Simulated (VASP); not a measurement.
**Electronic-structure run, with input and output: TiSi₂ (part 1 of 2)**

TiSi₂ (Fddd, 6 atoms in the cell), computed with Kohn-Sham DFT of a periodic cell, PBE, VASP PAW PBE potentials, minimal, no spin polarisation (VASP 6.6.1).

The structure derives from a Materials Project entry.

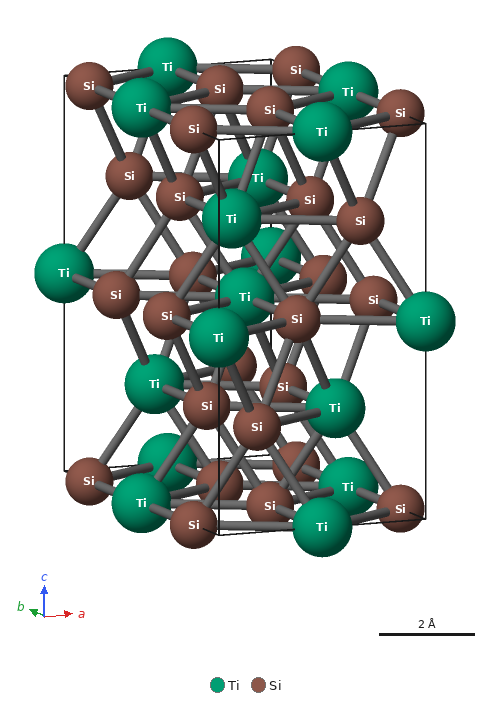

The input geometry (ball-and-stick view of the cell 4 times as large as that of the calculation, set on its symmetry axes, seen slightly off an axis).

Results in brief:

```csv
quantity,value
outcome,converged
space group (tolerance 0.01 Å),Fddd (70)
electrons treated,24
free energy,−40.5221 eV
Fermi energy of the self-consistent step,7.973 eV
gap on the k-point mesh,none (metallic)
gap on the band path,0.00 eV
pressure,1.89 GPa
largest force (length of the vector),0.022 eV/Å
hardware,"1 thread of Intel Xeon @ 2.90GHz (Ice Lake), 128 GiB of memory available, shared host"
wall time,4.2 min
peak memory,0.34 GiB
```

INCAR:
```
SYSTEM = TiSi2
PREC = Accurate
ENCUT = 500
EDIFF = 1E-7
ISMEAR = -1
SIGMA = 0.05
LREAL = .FALSE.
LASPH = .TRUE.
NELM = 100
ALGO = Fast
ISIF = 2
LWAVE = .FALSE.
LCHARG = .FALSE.
LMAXMIX = 4
GGA = PE
NBANDS = 21
```

KPOINTS:
```
regular mesh
0
G
  7 7 7
  0 0 0
```

KPOINTS_OPT:
```
path GYTZGXA1Y,TX1,XAZ,LG
10
line-mode
reciprocal
 0.0000000000  0.0000000000  0.0000000000  G
 0.5000000000  0.0000000000  0.5000000000  Y

 0.5000000000  0.0000000000  0.5000000000  Y
 1.0000000000  0.5000000000  0.5000000000  T

 1.0000000000  0.5000000000  0.5000000000  T
 0.5000000000  0.5000000000  0.0000000000  Z

 0.5000000000  0.5000000000  0.0000000000  Z
 0.0000000000  0.0000000000  0.0000000000  G

 0.0000000000  0.0000000000  0.0000000000  G
 0.0000000000  0.4127457158  0.4127457158  X

 0.0000000000  0.4127457158  0.4127457158  X
 0.5000000000  0.2443551471  0.7443551471  A1

 0.5000000000  0.2443551471  0.7443551471  A1
 0.5000000000  0.0000000000  0.5000000000  Y

 1.0000000000  0.5000000000  0.5000000000  T
 1.0000000000  0.5872542842  0.5872542842  X1

 0.0000000000  0.4127457158  0.4127457158  X
 0.5000000000  0.7556448529  0.2556448529  A

 0.5000000000  0.7556448529  0.2556448529  A
 0.5000000000  0.5000000000  0.0000000000  Z

 0.5000000000  0.5000000000  0.5000000000  L
 0.0000000000  0.0000000000  0.0000000000  G
```

POSCAR:
```
TiSi2
1.0
    0.0000000000      4.1175163063      4.2628978354
    2.3895119538      0.0000000000      4.2628978354
    2.3895119538      4.1175163063      0.0000000000
Ti Si
2 4
Direct
    0.7500000000      0.7500000000      0.7500000000
    0.5000000000      0.5000000000      0.5000000000
    0.4125656100      0.0874343900      0.4125656100
    0.0874343900      0.4125656100      0.0874343900
    0.1625656100      0.8374343900      0.1625656100
    0.8374343900      0.1625656100      0.8374343900
```

Run as:
```bash
cat potpaw_PBE.64/Ti/POTCAR potpaw_PBE.64/Si/POTCAR > POTCAR
mpirun -np 1 vasp_std > vasp.out
```

OSZICAR:
```
N       E                     dE             d eps       ncg     rms          rms(c)
DAV:   1     0.981086976139E+02    0.98109E+02   -0.85446E+03  2688   0.972E+02
DAV:   2    -0.325973435416E+02   -0.13071E+03   -0.12470E+03  2688   0.205E+02
DAV:   3    -0.437878177662E+02   -0.11190E+02   -0.10839E+02  3685   0.541E+01
DAV:   4    -0.440641411658E+02   -0.27632E+00   -0.27515E+00  3571   0.890E+00
DAV:   5    -0.440683772867E+02   -0.42361E-02   -0.42348E-02  3579   0.116E+00    0.246E+01
RMM:   6    -0.407407331270E+02    0.33276E+01   -0.19514E+01  3129   0.259E+01    0.530E+00
RMM:   7    -0.405482722068E+02    0.19246E+00   -0.23808E+00  3060   0.104E+01    0.638E+00
RMM:   8    -0.405276674478E+02    0.20605E-01   -0.10345E+00  3443   0.485E+00    0.228E+00
RMM:   9    -0.405178319102E+02    0.98355E-02   -0.19878E-01  3094   0.327E+00    0.936E-01
RMM:  10    -0.405220923095E+02   -0.42604E-02   -0.37606E-02  3248   0.935E-01    0.106E+00
RMM:  11    -0.405218753551E+02    0.21695E-03   -0.24129E-02  3262   0.983E-01    0.255E-01
RMM:  12    -0.405220172397E+02   -0.14188E-03   -0.52628E-03  3215   0.503E-01    0.117E-01
RMM:  13    -0.405221863714E+02   -0.16913E-03   -0.41470E-03  3519   0.289E-01    0.871E-02
RMM:  14    -0.405221044255E+02    0.81946E-04   -0.52323E-04  3266   0.153E-01    0.509E-02
RMM:  15    -0.405221168953E+02   -0.12470E-04   -0.19748E-04  3378   0.657E-02    0.206E-02
RMM:  16    -0.405221161250E+02    0.77028E-06   -0.21031E-05  3383   0.307E-02    0.134E-02
RMM:  17    -0.405221169428E+02   -0.81783E-06   -0.68547E-06  3446   0.141E-02    0.680E-03
RMM:  18    -0.405221169947E+02   -0.51872E-07   -0.10788E-06  3497   0.661E-03    0.533E-03
RMM:  19    -0.405221167629E+02    0.23177E-06   -0.59026E-07  3018   0.494E-03    0.143E-03
RMM:  20    -0.405221166148E+02    0.14810E-06   -0.98047E-08  2353   0.220E-03    0.137E-03
RMM:  21    -0.405221165749E+02    0.39923E-07   -0.25352E-08  2051   0.104E-03
   1 F= -.40522117E+02 E0= -.40511938E+02  d E =-.203566E-01
       N       E                     dE             ncg
DAV:   1     0.140606698352E+05   -0.18300E+05     2688
DAV:   2     0.620438817013E+04   -0.78563E+04     2698
DAV:   3     0.566471834552E+04   -0.53967E+03     3301
DAV:   4     0.565102801827E+04   -0.13690E+02     3503
DAV:   5     0.565081104147E+04   -0.21698E+00     3537
DAV:   6     0.565080832775E+04   -0.27137E-02     3596
DAV:   7     0.565080825887E+04   -0.68887E-04     3577
DAV:   8     0.565080825663E+04   -0.22345E-05     3643
DAV:   9     0.565080825656E+04   -0.68001E-07     2636
       N       E                     dE             ncg
DAV:   1     0.224000971264E+05   -0.18214E+05     1932
DAV:   2     0.168560054701E+05   -0.55441E+04     1937
DAV:   3     0.164601648546E+05   -0.39584E+03     2382
DAV:   4     0.164496242636E+05   -0.10541E+02     2500
DAV:   5     0.164494586793E+05   -0.16558E+00     2560
DAV:   6     0.164494566572E+05   -0.20221E-02     2503
DAV:   7     0.164494566033E+05   -0.53926E-04     2545
DAV:   8     0.164494566015E+05   -0.17289E-05     2499
DAV:   9     0.164494566015E+05   -0.50142E-07     1716
```

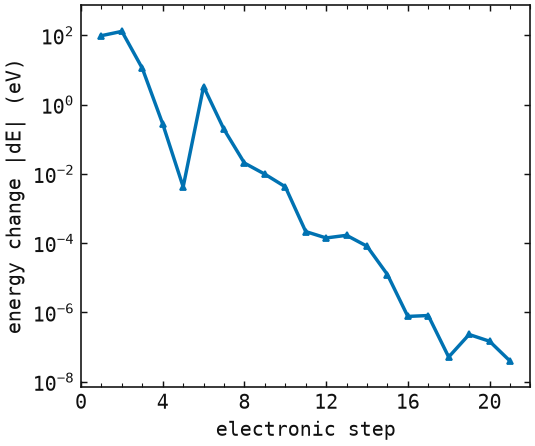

Convergence of the self-consistent field: energy change |dE| against the electronic step. It takes 21 electronic steps. The density is held fixed in the first few steps, and dE rises again when its update begins.

Parts of OUTCAR:
```
SYSTEM = TiSi2
   PREC = Accurate
   ENCUT = 500
   EDIFF = 1E-7
   ISMEAR = -1
   LREAL = .FALSE.
   LASPH = .TRUE.
   NELM = 100
   ISIF = 2
   GGA = PE

 ion  position               nearest neighbor table
   1  0.750  0.750  0.750-   6 2.55   5 2.55   6 2.55   5 2.55   3 2.74   3 2.74   4 2.74   4 2.74
                             3 2.78   4 2.78
   2  0.500  0.500  0.500-   4 2.55   3 2.55   4 2.55   3 2.55   5 2.74   5 2.74   6 2.74   6 2.74
                             5 2.78   6 2.78
   3  0.413  0.087  0.413-   6 2.52   6 2.52   2 2.55   2 2.55   4 2.68   1 2.74   1 2.74   1 2.78
                             4 2.79   4 2.79
   4  0.087  0.413  0.087-   5 2.52   5 2.52   2 2.55   2 2.55   3 2.68   1 2.74   1 2.74   1 2.78
                             3 2.79   3 2.79
   5  0.163  0.837  0.163-   4 2.52   4 2.52   1 2.55   1 2.55   6 2.68   2 2.74   2 2.74   2 2.78
                             6 2.79   6 2.79
   6  0.837  0.163  0.837-   3 2.52   3 2.52   1 2.55   1 2.55   5 2.68   2 2.74   2 2.74   2 2.78
                             5 2.79   5 2.79

  LATTYP: Found a face centered orthorhombic cell.
 ALAT       =     4.7790239076
 B/A-ratio  =     1.7231620456
 C/A-ratio  =     1.7840035613

  Lattice vectors:

 A1 = (   0.0000000000,   4.1175163063,   4.2628978354)
 A2 = (   2.3895119538,   0.0000000000,   4.2628978354)
 A3 = (   2.3895119538,   4.1175163063,   0.0000000000)

Analysis of symmetry for initial positions (statically):
=====================================================================
 Subroutine PRICEL returns:
 Original cell was already a primitive cell.

 Routine SETGRP: Setting up the symmetry group for a
 face centered orthorhombic supercell.

 Subroutine GETGRP returns: Found  8 space group operations
 (whereof  4 operations were pure point group operations)
 out of a pool of  8 trial point group operations.

The static configuration has the point symmetry D_2 .
 The point group associated with its full space group is D_2h.

Analysis of symmetry for dynamics (positions and initial velocities):
=====================================================================
 Subroutine PRICEL returns:
 Original cell was already a primitive cell.

 Routine SETGRP: Setting up the symmetry group for a
 face centered orthorhombic supercell.

 Subroutine GETGRP returns: Found  8 space group operations
 (whereof  4 operations were pure point group operations)
 out of a pool of  8 trial point group operations.

The dynamic configuration has the point symmetry D_2 .
 The point group associated with its full space group is D_2h.

 Subroutine INISYM returns: Found  8 space group operations
 (whereof  4 operations are pure point group operations),
 and found     1 'primitive' translations

----------------------------------------------------------------------------------------

                                     Primitive cell

  volume of cell :      83.8841

  direct lattice vectors                    reciprocal lattice vectors
     0.000000000  4.117516306  4.262897835    -0.209247750  0.121432427  0.117291106
     2.389511954  0.000000000  4.262897835     0.209247750 -0.121432427  0.117291106
     2.389511954  4.117516306  0.000000000     0.209247750  0.121432427 -0.117291106

  length of vectors
     5.926739280  4.886928006  4.760641544     0.268863643  0.268863643  0.268863643

  position of ions in fractional coordinates (direct lattice)
     0.750000000  0.750000000  0.750000000
     0.500000000  0.500000000  0.500000000
     0.412565610  0.087434390  0.412565610
     0.087434390  0.412565610  0.087434390
     0.162565610  0.837434390  0.162565610
     0.837434390  0.162565610  0.837434390

  ion indices of the primitive-cell ions
   primitive index   ion index
                 1           1
                 2           2
                 3           3
                 4           4
                 5           5
                 6           6

----------------------------------------------------------------------------------------

 KPOINTS: regular mesh

Automatic generation of k-mesh.
 Grid dimensions read from file:
 generate k-points for:    7    7    7

 Generating k-lattice:

  Cartesian coordinates                     Fractional coordinates (reciprocal lattice)
    -0.029892536  0.017347490  0.016755872     0.142857143  0.000000000  0.000000000
     0.029892536 -0.017347490  0.016755872     0.000000000  0.142857143 -0.000000000
     0.029892536  0.017347490 -0.016755872     0.000000000 -0.000000000  0.142857143

  Length of vectors
     0.038409092  0.038409092  0.038409092

  Shift w.r.t. Gamma in fractional coordinates (k-lattice)
     0.000000000  0.000000000  0.000000000

 Subroutine IBZKPT returns following result:
 ===========================================

 Found     64 irreducible k-points:

 Following reciprocal coordinates:
            Coordinates               Weight
  0.000000  0.000000  0.000000      1.000000
  0.142857  0.000000  0.000000      8.000000
  0.285714  0.000000  0.000000      8.000000
  0.428571  0.000000  0.000000      8.000000
  0.142857  0.142857  0.000000      2.000000
  0.285714  0.142857  0.000000      8.000000
  0.428571  0.142857  0.000000      8.000000
 -0.428571  0.142857 -0.000000      8.000000
 -0.285714  0.142857 -0.000000      8.000000
 -0.142857  0.142857  0.000000      4.000000
  0.285714  0.285714  0.000000      2.000000
  0.428571  0.285714 -0.000000      8.000000
 -0.428571  0.285714 -0.000000      8.000000
 -0.285714  0.285714 -0.000000      4.000000
  0.428571  0.428571  0.000000      2.000000
 -0.428571  0.428571 -0.000000      4.000000
  0.142857  0.000000  0.142857      2.000000
  0.285714  0.000000  0.142857      8.000000
  0.428571  0.000000  0.142857      8.000000
 -0.428571  0.000000  0.142857      8.000000
 -0.285714 -0.000000  0.142857      8.000000
 -0.142857  0.000000  0.142857      4.000000
  0.000000  0.142857  0.142857      2.000000
  0.285714  0.142857  0.142857      4.000000
 [... further k-points ...]
```
